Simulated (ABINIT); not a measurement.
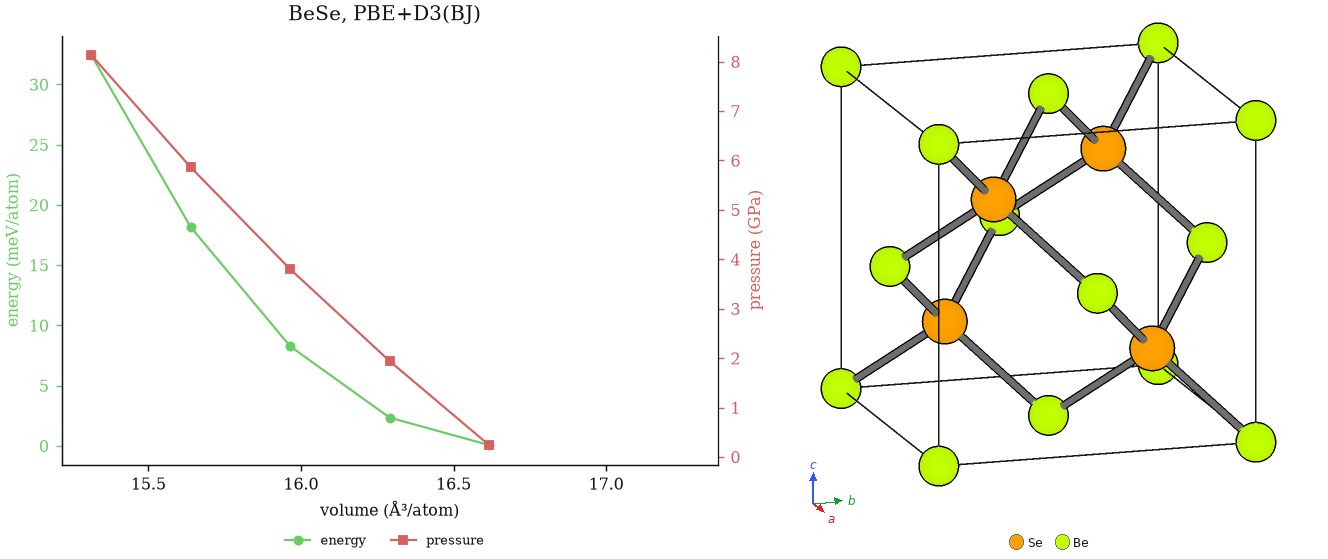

Plotted: energy and pressure against volume for BeSe, space group F-43m (No. 216). The conventional cell is drawn beside the plot.

Structure:
```xyz
2
Lattice="0.0000 2.5350 2.5350 2.5350 0.0000 2.5350 2.5350 2.5350 0.0000" Properties=species:S:1:pos:R:3 pbc="T T T"
Se    3.8025    3.8025    3.8025
Be    0.0000    0.0000    0.0000
```

Computed with ABINIT 10.8.3: plane-wave DFT, no spin polarisation; energies at scaled volumes of the given cell, shape and fractions fixed, counted from the fit's minimum, third-order Birch-Murnaghan fit. Level: PBE with D3(BJ).

| setting | value |
| --- | --- |
| k mesh | 9×9×9 |
| occupations | Fermi–Dirac |
| smearing width | 0.05 eV |
| potentials | JTH PAW PBE v2.0 |
| wave cutoff | 517 eV |
| program settings | ecut fine grid 1034.03 eV |

The points at volume 16.94 Å³/atom and 17.27 Å³/atom are left out of the plot. What values does the calculation give there?

```
volume (Å³/atom)  energy (meV/atom)  pressure (GPa)
           16.94               1.05           -1.30
           17.27               5.08           -2.73
```

Limits of the calculation: pressures at fixed basis lie under the slope of the energies.

The PBE+D3(BJ) equation of state behind this (2 atoms in its input) took 54 s of wall time on one thread of Intel Xeon 6975P-C (Granite Rapids). Launch command: `abinit run.abi > log 2>&1`. The host was shared with other jobs, which can slow a run.
